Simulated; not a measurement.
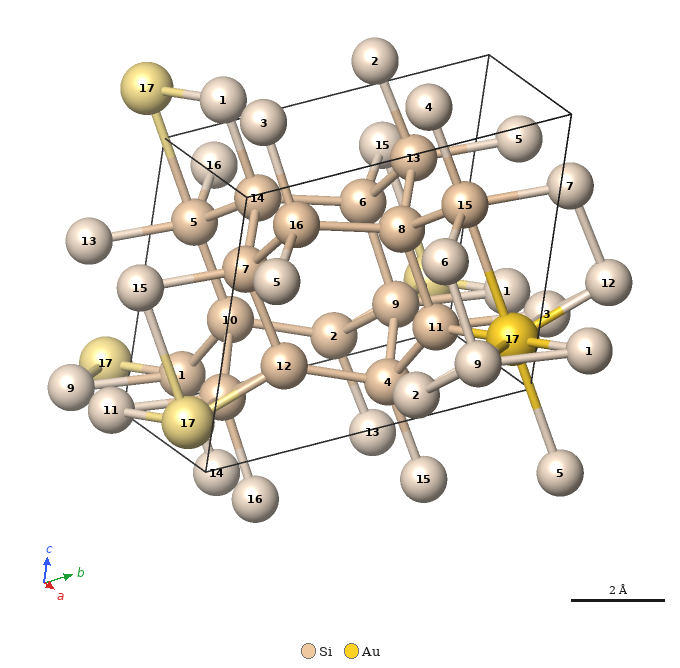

Fig. 1: The input geometry (ball-and-stick view of the cell of the calculation, seen slightly off an axis; neighbours outside the cell are drawn fainter; atoms are numbered from 1 in the order of the input).

# Nudged elastic band of AuSi₁₆ (charge +1) (part 1 of 3)

The run: nudged elastic band of AuSi₁₆ (defect cell, 17 atoms in the cell, total charge +1). Method and program: DFT PBEsol, scalar-relativistic, plane waves, PAW, no spin polarisation.

The structure derives from a Materials Project entry. It belongs to a series of runs on one base structure; here: climbing-image band for the jump of Au by 1.91 A. Figures and captions count atoms from 1; the log counts them from 0 in places.

## Input file
```yaml
crystal:
  lattice:
    - [0.0, 5.4338342766, -5.4338342766]
    - [5.4338342766, 5.4338342766, 0.0]
    - [5.4338342766, 0.0, -5.4338342766]
  atoms:
    - { symbol: Si, position: [0.145781596, 0.1275009304, 0.1312870614] }
    - { symbol: Si, position: [0.1456533907, 0.5952632906, 0.131302328] }
    - { symbol: Si, position: [0.5801050119, 0.1400615054, 0.139713174] }
    - { symbol: Si, position: [0.6599990253, 0.6392220237, 0.0614434441] }
    - { symbol: Si, position: [0.1041402361, 0.1057569785, 0.684281183] }
    - { symbol: Si, position: [0.1430527764, 0.6244611641, 0.6079345718] }
    - { symbol: Si, position: [0.6231587453, 0.140624603, 0.6149420188] }
    - { symbol: Si, position: [0.6231132008, 0.6211700084, 0.6148976599] }
    - { symbol: Si, position: [0.2941875853, 0.7349571887, 0.2355885149] }
    - { symbol: Si, position: [0.2142768998, 0.2358283463, 0.3138948669] }
    - { symbol: Si, position: [0.7290941244, 0.7474116825, 0.2436421174] }
    - { symbol: Si, position: [0.7289706401, 0.2797431529, 0.2437129386] }
    - { symbol: Si, position: [0.2518412547, 0.734296677, 0.7599582309] }
    - { symbol: Si, position: [0.2518903446, 0.2538111399, 0.7599296374] }
    - { symbol: Si, position: [0.7705344907, 0.7691316391, 0.6910274431] }
    - { symbol: Si, position: [0.7315571632, 0.2505388359, 0.7672767163] }
    - { symbol: Au, position: [-0.0623902552, -0.0618768123, 0.1860539424] }
total_charge: 1
basis:
  ecutwfc: 420
  xc_grid: 2
kpoints:
  mp_grid: { grid: [3, 3, 3], shift: [0.0, 0.0, 0.0] }
hamiltonian:
  xc: pbesol
scf:
  occupations: { method: gaussian, width: 0.02 }
output:
  forces: true
neb:
  images: 3
  f_tol: 0.05
  max_iterations: 70
  order_check: false
  final_atoms:
    - { symbol: Si, position: [0.1401203086, 0.139713174, 0.1400615054] }
    - { symbol: Si, position: [0.1058216024, 0.684281183, 0.1057569785] }
    - { symbol: Si, position: [0.5954304122, 0.1312870614, 0.1275009304] }
    - { symbol: Si, position: [0.6212746329, 0.6149420188, 0.140624603] }
    - { symbol: Si, position: [0.1277809907, 0.131302328, 0.5952632906] }
    - { symbol: Si, position: [0.1408191309, 0.6148976599, 0.6211700084] }
    - { symbol: Si, position: [0.6393355069, 0.0614434441, 0.6392220237] }
    - { symbol: Si, position: [0.6245514878, 0.6079345718, 0.6244611641] }
    - { symbol: Si, position: [0.2506272846, 0.7672767163, 0.2505388359] }
    - { symbol: Si, position: [0.235999887, 0.3138948669, 0.2358283463] }
    - { symbol: Si, position: [0.7343688781, 0.7599296374, 0.2538111399] }
    - { symbol: Si, position: [0.7475732683, 0.2437129386, 0.2797431529] }
    - { symbol: Si, position: [0.2539038374, 0.7599582309, 0.734296677] }
    - { symbol: Si, position: [0.2798520757, 0.2436421174, 0.7474116825] }
    - { symbol: Si, position: [0.7693064271, 0.6910274431, 0.7691316391] }
    - { symbol: Si, position: [0.735266711, 0.2355885149, 0.7349571887] }
    - { symbol: Au, position: [-0.0617868749, 0.1860539424, -0.0618768123] }
```

Command:
```bash
dft run input.yaml --threads 4 --pin off --max-ram 10240MiB --backend cpu --events-out ev --progress --plain --runs-dir out
```

## The program's output
```
Warning: neb: disabling space-group detection — the band's intermediate images generally break the endpoint symmetry, so no spatial operation reduces the k-mesh or symmetrises the density, except that a semilocal band can use its path's symmetry ahead of convergence; time reversal is kept, so that k and −k are solved as one point where they differ and the mesh holds both, and exact exchange and, on two spinor components, a DFT+U term hold to it where the run has them: on two components no moment then forms, and a state that bears one, which a typed moment (crystal.atoms[].spin; refused beside efield: under a hybrid functional) reaches, can lie lower, under hf by electronvolts; crystal.symmetry.detect: false (a key that needs symmetry detection or time reversal refuses this as the deck is read) with time_reversal: false beside it drops time reversal too
Engine: dft, aarch64-unknown-linux-gnu
Pseudopotentials: kind: paw
Pseudopotential: Si, paw, valence charge 4, recommended cutoff 420 eV (normal), Si.paw
Pseudopotential: Au, paw, valence charge 19, recommended cutoff 420 eV (normal), Au.paw
Functional definition: PBEsol
  exchange = pbesol_x
  correlation = pbesol_c
parallel-image band execution: 3 concurrent image workers
NEB image 0
Crystal: 17 atoms, lattice volume = 320.885 Å³
Basis set: ecut = 420 eV, 6231 PW (Γ), exchange–correlation on 108×108×108 points (8 copies of the dense FFT grid, shifted against one another)
Bands: 58, of which v1, the nominal top of the filled ones, is band 41 counted from 1 (40 counted from 0)
Symmetry: 1 space group operations
k-points: 14 of 27 (time reversal used)
Non-local potential: Si, projectors of the file, l = 0: 2, l = 1: 2, l = 2: 2
Non-local potential: Au, projectors of the file, l = 0: 3, l = 1: 2, l = 2: 2, l = 3: 1
PAW form: soft (Blöchl's): semilocal exchange-correlation on the pseudo side does not see the compensation charge
PAW frozen core: Si, regenerated for the run's functional, and the local potential with it (the file was generated under x = pbe(κ = 0.804, μ = 0.2195149727645171), c = pbe(β = 0.06672455060314922))
PAW frozen core: Au, regenerated for the run's functional, and the local potential with it (the file was generated under x = pbe(κ = 0.804, μ = 0.2195149727645171), c = pbe(β = 0.06672455060314922))
PAW one-centre angular grid: Si, 110 points (default); XC on 64 Gauss nodes
PAW one-centre angular grid: Au, 590 points (default); XC on 64 Gauss nodes
Initial density: superposition of atomic densities (neutral atoms scaled as one to the charged cell's electrons: chi_scale 0, normalization atom), corrected by the library's trained network
Initial wavefunctions: pseudopotential atomic-orbital guess
Functional: x = pbesol(κ = 0.804, μ = 0.12345679012345678), c = pbesol(β = 0.046)
SCF iter   1: F=—  HF=-22957.700645 eV  |F-HF|=—  |Δ(HF+E_count)|=         —  Δρ=2.52e-2  dr2=5.08e0  ethr=1.77e-3  ⟨swp⟩=6.8  Hψ=3849  notcnv=0  defer=34
preconditioner: auto → Resta (q_TF=auto, 2.173 Å⁻¹)  ε∞=5.7  [insulator: Δε(μ)=0.073 eV  Ē_g=8.241 eV  σ=0.020 eV  W_gap=0.99  n_scr=58 (ndim 8)  ℏωp=17.8 eV  f_vac=0.000  D(μ)=0.15/eV (n_scr^D=0)  ε∞_Penn≈5.7]
SCF iter   2: F=—  HF=-22956.540770 eV  |F-HF|=—  |Δ(HF+E_count)|=    1.16e0  Δρ=4.58e-3  dr2=1.32e-1  ethr=1.77e-3  ⟨swp⟩=3.0  Hψ=1676  notcnv=0  defer=154
SCF iter   3: F=—  HF=-22956.518488 eV  |F-HF|=—  |Δ(HF+E_count)|=   2.23e-2  Δρ=2.06e-3  dr2=2.93e-2  ethr=1.60e-4  ⟨swp⟩=2.0  Hψ=1580  notcnv=0  defer=154
SCF iter   4: F=—  HF=-22956.514057 eV  |F-HF|=—  |Δ(HF+E_count)|=   4.43e-3  Δρ=4.75e-4  dr2=9.47e-4  ethr=3.57e-5  ⟨swp⟩=3.1  Hψ=1394  notcnv=0  defer=154
SCF iter   5: F=—  HF=-22956.513911 eV  |F-HF|=—  |Δ(HF+E_count)|=   1.45e-4  Δρ=1.01e-4  dr2=4.94e-5  ethr=1.15e-6  ⟨swp⟩=2.0  Hψ=1229  notcnv=0  defer=154
SCF iter   6: F=—  HF=-22956.513865 eV  |F-HF|=—  |Δ(HF+E_count)|=   4.66e-5  Δρ=2.89e-5  dr2=3.24e-6  ethr=6.02e-8  ⟨swp⟩=2.6  Hψ=1365  notcnv=0  defer=154
SCF iter   7: F=—  HF=-22956.513865 eV  |F-HF|=—  |Δ(HF+E_count)|=   8.16e-7  Δρ=5.22e-6  dr2=1.53e-7  ethr=3.95e-9  ⟨swp⟩=2.0  Hψ=1192  notcnv=0  defer=154
SCF iter   8: F=-22956.513865 eV  HF=-22956.513865 eV  |F-HF|=4.55e-10  |Δ(HF+E_count)|=   6.28e-8  Δρ=1.49e-6  dr2=8.20e-9  ethr=1.22e-10  ⟨swp⟩=4.0  Hψ=2507  notcnv=0
SCF 1 converged in 8 iterations: F = -22956.513865 eV  dr2 = 8.20e-9
  greatest PAW one-centre occupation: 1.001 electrons in one spin orbital (limit 2), on the Au atom at site 16 (counted from 0), in its partial waves of l = 0
NSCF: frozen V_eff on 14 k-points
NEB image 4
SCF iter   1: F=—  HF=-22957.700681 eV  |F-HF|=—  |Δ(HF+E_count)|=         —  Δρ=2.52e-2  dr2=5.08e0  ethr=1.77e-3  ⟨swp⟩=6.7  Hψ=3848  notcnv=0  defer=34
SCF iter   2: F=—  HF=-22956.540752 eV  |F-HF|=—  |Δ(HF+E_count)|=    1.16e0  Δρ=4.58e-3  dr2=1.32e-1  ethr=1.77e-3  ⟨swp⟩=3.0  Hψ=1676  notcnv=0  defer=154
SCF iter   3: F=—  HF=-22956.518470 eV  |F-HF|=—  |Δ(HF+E_count)|=   2.23e-2  Δρ=2.06e-3  dr2=2.93e-2  ethr=1.60e-4  ⟨swp⟩=2.1  Hψ=1581  notcnv=0  defer=154
SCF iter   4: F=—  HF=-22956.514053 eV  |F-HF|=—  |Δ(HF+E_count)|=   4.42e-3  Δρ=4.75e-4  dr2=9.46e-4  ethr=3.57e-5  ⟨swp⟩=3.1  Hψ=1394  notcnv=0  defer=154
SCF iter   5: F=—  HF=-22956.513901 eV  |F-HF|=—  |Δ(HF+E_count)|=   1.52e-4  Δρ=1.01e-4  dr2=4.93e-5  ethr=1.15e-6  ⟨swp⟩=2.0  Hψ=1229  notcnv=0  defer=154
SCF iter   6: F=—  HF=-22956.513865 eV  |F-HF|=—  |Δ(HF+E_count)|=   3.65e-5  Δρ=2.89e-5  dr2=3.24e-6  ethr=6.02e-8  ⟨swp⟩=2.6  Hψ=1365  notcnv=0  defer=154
SCF iter   7: F=—  HF=-22956.513865 eV  |F-HF|=—  |Δ(HF+E_count)|=   8.16e-7  Δρ=5.22e-6  dr2=1.53e-7  ethr=3.95e-9  ⟨swp⟩=2.0  Hψ=1194  notcnv=0  defer=154
SCF iter   8: F=-22956.513865 eV  HF=-22956.513865 eV  |F-HF|=4.40e-10  |Δ(HF+E_count)|=   6.29e-8  Δρ=1.49e-6  dr2=8.18e-9  ethr=1.22e-10  ⟨swp⟩=4.0  Hψ=2501  notcnv=0
SCF 2 converged in 8 iterations: F = -22956.513865 eV  dr2 = 8.18e-9
NSCF: frozen V_eff on 14 k-points
NEB end point (image 0): max|allowed force component| = 3.123e-3 eV/Å (the criterion of neb.relax_end_points is 1.000e-2)
NEB end point (image 4): max|allowed force component| = 3.123e-3 eV/Å (the criterion of neb.relax_end_points is 1.000e-2)
NEB image 1
SCF iter   1: F=—  HF=-22957.244359 eV  |F-HF|=—  |Δ(HF+E_count)|=         —  Δρ=2.48e-2  dr2=5.01e0  ethr=1.77e-3  ⟨swp⟩=6.7  Hψ=3872  notcnv=0  defer=46
preconditioner: auto → Resta (q_TF=auto, 2.173 Å⁻¹)  ε∞=5.6  [insulator: Δε(μ)=0.069 eV  Ē_g=8.309 eV  σ=0.020 eV  W_gap=0.99  n_scr=58 (ndim 8)  ℏωp=17.8 eV  f_vac=0.000  D(μ)=0.29/eV (n_scr^D=0)  ε∞_Penn≈5.6]
SCF iter   2: F=—  HF=-22956.107849 eV  |F-HF|=—  |Δ(HF+E_count)|=    1.14e0  Δρ=4.54e-3  dr2=1.33e-1  ethr=1.77e-3  ⟨swp⟩=3.0  Hψ=1655  notcnv=0  defer=165
SCF iter   3: F=—  HF=-22956.085487 eV  |F-HF|=—  |Δ(HF+E_count)|=   2.24e-2  Δρ=2.02e-3  dr2=2.68e-2  ethr=1.62e-4  ⟨swp⟩=2.1  Hψ=1580  notcnv=0  defer=165
SCF iter   4: F=—  HF=-22956.081985 eV  |F-HF|=—  |Δ(HF+E_count)|=   3.50e-3  Δρ=4.59e-4  dr2=8.64e-4  ethr=3.27e-5  ⟨swp⟩=3.1  Hψ=1366  notcnv=0  defer=165
SCF iter   5: F=—  HF=-22956.081878 eV  |F-HF|=—  |Δ(HF+E_count)|=   1.07e-4  Δρ=9.52e-5  dr2=4.22e-5  ethr=1.05e-6  ⟨swp⟩=2.4  Hψ=1201  notcnv=0  defer=165
SCF iter   6: F=—  HF=-22956.081873 eV  |F-HF|=—  |Δ(HF+E_count)|=   5.21e-6  Δρ=2.70e-5  dr2=3.17e-6  ethr=5.15e-8  ⟨swp⟩=2.4  Hψ=1360  notcnv=0  defer=165
SCF iter   7: F=—  HF=-22956.081873 eV  |F-HF|=—  |Δ(HF+E_count)|=   7.25e-7  Δρ=5.17e-6  dr2=1.47e-7  ethr=3.86e-9  ⟨swp⟩=2.0  Hψ=1059  notcnv=0  defer=165
SCF iter   8: F=-22956.081873 eV  HF=-22956.081873 eV  |F-HF|=4.21e-9  |Δ(HF+E_count)|=   7.00e-8  Δρ=1.93e-6  dr2=1.35e-8  ethr=1.22e-10  ⟨swp⟩=4.0  Hψ=2534  notcnv=0
SCF 3 converged in 8 iterations: F = -22956.081873 eV  dr2 = 1.35e-8
NEB image 2
SCF iter   1: F=—  HF=-22956.716780 eV  |F-HF|=—  |Δ(HF+E_count)|=         —  Δρ=2.49e-2  dr2=5.22e0  ethr=1.77e-3  ⟨swp⟩=6.9  Hψ=3913  notcnv=0  defer=37
preconditioner: auto → Resta (q_TF=auto, 2.173 Å⁻¹)  ε∞=5.6  [insulator: Δε(μ)=0.097 eV  Ē_g=8.329 eV  σ=0.020 eV  W_gap=0.75  n_scr=58 (ndim 8)  ℏωp=17.8 eV  f_vac=0.000  D(μ)=6.73/eV (n_scr^D=50)  ε∞_Penn≈5.6]
SCF iter   2: F=—  HF=-22955.557685 eV  |F-HF|=—  |Δ(HF+E_count)|=    1.16e0  Δρ=4.50e-3  dr2=1.24e-1  ethr=1.77e-3  ⟨swp⟩=3.0  Hψ=1674  notcnv=0  defer=156
SCF iter   3: F=—  HF=-22955.537708 eV  |F-HF|=—  |Δ(HF+E_count)|=   2.00e-2  Δρ=1.93e-3  dr2=2.41e-2  ethr=1.52e-4  ⟨swp⟩=2.2  Hψ=1581  notcnv=0  defer=157
SCF iter   4: F=—  HF=-22955.535413 eV  |F-HF|=—  |Δ(HF+E_count)|=   2.29e-3  Δρ=4.58e-4  dr2=8.32e-4  ethr=2.94e-5  ⟨swp⟩=3.0  Hψ=1379  notcnv=0  defer=158
SCF iter   5: F=—  HF=-22955.535376 eV  |F-HF|=—  |Δ(HF+E_count)|=   3.76e-5  Δρ=9.68e-5  dr2=4.21e-5  ethr=1.01e-6  ⟨swp⟩=2.6  Hψ=1214  notcnv=0  defer=158
SCF iter   6: F=—  HF=-22955.535333 eV  |F-HF|=—  |Δ(HF+E_count)|=   4.24e-5  Δρ=2.73e-5  dr2=3.78e-6  ethr=5.13e-8  ⟨swp⟩=2.5  Hψ=1316  notcnv=0  defer=158
SCF iter   7: F=—  HF=-22955.535334 eV  |F-HF|=—  |Δ(HF+E_count)|=   8.34e-7  Δρ=6.06e-6  dr2=1.59e-7  ethr=4.61e-9  ⟨swp⟩=2.0  Hψ=1073  notcnv=0  defer=158
SCF iter   8: F=-22955.535334 eV  HF=-22955.535334 eV  |F-HF|=6.29e-9  |Δ(HF+E_count)|=   8.19e-8  Δρ=2.02e-6  dr2=1.59e-8  ethr=1.22e-10  ⟨swp⟩=4.0  Hψ=2534  notcnv=0
SCF 4 converged in 8 iterations: F = -22955.535334 eV  dr2 = 1.59e-8
NEB image 3
```

Timing: the PBEsol path search behind this (17 atoms in its input) needed 2 min (wall time) on 4 threads of Arm Neoverse V2, with a peak memory of 1.5 GiB. The host was shared, so the time is rough. The program was a development build.
